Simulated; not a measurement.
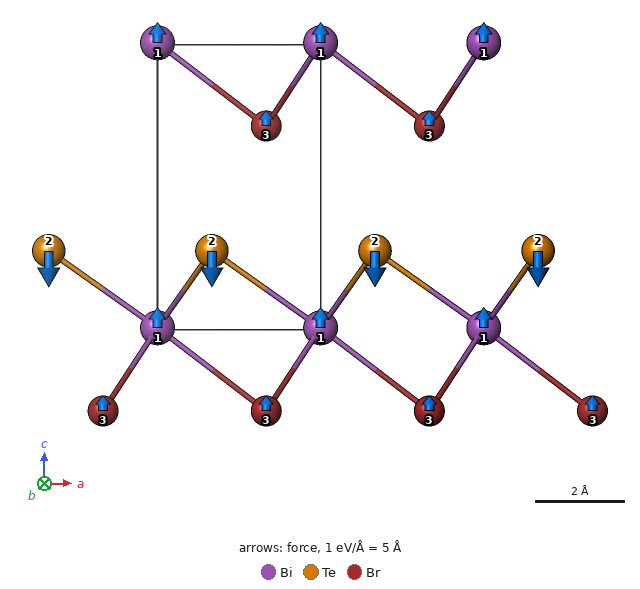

Starting geometry of solid BiTeBr (built on the database structure type) with the computed forces as blue arrows. A ball-and-stick model of the cell of the calculation, repeated 2 × 1 × 1 with one cell outlined, seen along the b axis.

Method: DFT, r2SCAN+rVV10, plane waves, PAW. (plane-wave cutoff 500 eV; k-point mesh 6 × 6 × 4; occupations fermi dirac; smearing width 0.02 eV; no spin polarisation; cell and atoms relaxed; force threshold 0.005 eV/Å)

What follows when this structure is relaxed?

Answer. It isn't relaxed: the largest force vector, on Te2, is 0.17 eV/Å. The final displacements follow the starting forces only in part (cosine between the two patterns 0.82). The largest moves relative to the cell, 0.053 Å, are those of Te2 and Br3. Br3 goes along +c. Largest moves by element: Br 0.053 Å, Te 0.052 Å. Bi stays in place. The volume changes by +2.5 %, with a = b 4.277 → 4.284 Å (+0.2 %), c 6.472 → 6.610 Å (+2.1 %). Near-neighbour distances that change, for instance: Bi1–Te2 3.026 → 3.021 Å, Bi1–Br3 3.109 → 3.104 Å. The space group stays P3m1 (No. 156). After 5 accepted moves (6 points after the start) the energy has fallen by 2.4 meV per atom. The largest force component goes from 0.17 to 0.00016 eV/Å. The pressure goes from 0.14 to 0.00 GPa. At 1 point the geometry stayed and the basis and grid were re-selected for the new cell (energy shift of 0.1 meV per atom at most each time). Cost: 54 s on 2 threads of AMD EPYC 7R13 Processor (Zen 3) (shared host), peak memory 0.83 GiB.
